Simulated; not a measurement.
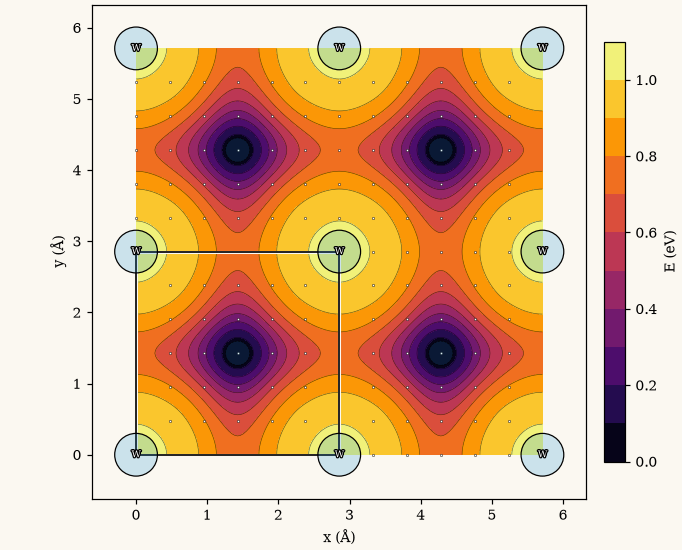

Ga on a W(100) slab cut from the Fm-3m phase, its upper half relaxed before the scan (12 atoms of substrate and one adsorbate in a 2 × 2 cell). Ga is moved over the surface cell; relaxed at each place: the height of the adsorbate's atoms; substrate rigid; the origin of the map has the adsorbate above W9. Places are given modulo a cell vector. The map is drawn in real space over the plane of the surface. Grid: 6 × 6 points; 10 points were computed and 26 follow by symmetry. Places are given in fractions of the 1 × 1 surface cell. Energies are in eV, from the lowest grid point. The calculation used DFT PBE, scalar-relativistic, plane waves, PAW. Settings: cutoff 420 eV, k-mesh 5×5×1, gaussian smearing 0.1 eV, no spin polarisation.

Drawn: filled contours, dots at the grid points, labelled circles for the atoms of the top layer and small ones for the second layer, the outline of one cell of the 2 × 2 shown. Between grid points the surface is interpolated.

The lowest grid point is at a fourfold hollow over a second-layer W atom, (3/6, 3/6) of the cell vectors. It is the only kind of minimum in the scanned range. The highest grid point, the top site over a surface W atom, (0/6, 0/6) of the cell vectors, lies 1.02 eV above the lowest. On the interpolated surface the easiest way out of the lowest well to its copy in the next cell or period passes a barrier of about 0.73 eV. At the lowest point the adsorbate has 4 W at 2.66 Å as nearest neighbours, at the highest 1 W at 2.57 Å. Its relaxed height above the top atom is 1.73 Å at the lowest and 2.57 Å at the highest point.

Ga is replaced by Cl; all else is set up alike.

Question: What will the new map look like?

Answer: The lowest place stays at a fourfold hollow over a second-layer W atom, (3/6, 3/6) of the cell vectors. The span from the lowest to the highest grid point shrinks from 1.02 to 0.55 eV. The easiest pass out of the lowest well goes from about 0.73 to about 0.092 eV on the interpolated surfaces. In the new map: at the lowest point the adsorbate has 4 W at 2.64 Å as nearest neighbours, at the highest 1 W at 2.33 Å. Its relaxed height above the top atom is 1.70 Å at the lowest and 2.33 Å at the highest point.

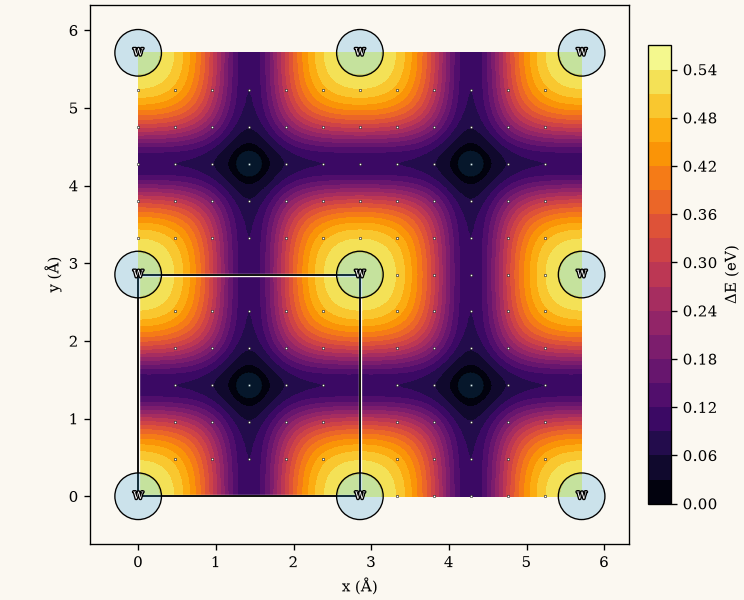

The map after the change, on a colour scale of its own. In the figure: filled contours, dots at the grid points, labelled circles for the atoms of the top layer and small ones for the second layer, the outline of one cell of the 2 × 2 shown. Between grid points the surface is interpolated.

PAW datasets: the set soft_1.

Of two timed runs behind this (inputs of 13 atoms), the shorter needed 6.8 min of wall time and the longer 15 min, on 4 threads of Arm Neoverse N1 or Arm Neoverse V2. Launch command: `dft run input.yaml --threads 4 --pin off --max-ram 12288MiB --backend cpu --events-out ev --progress --plain --runs-dir out`. The hosts were shared with other jobs. The program was a development build.
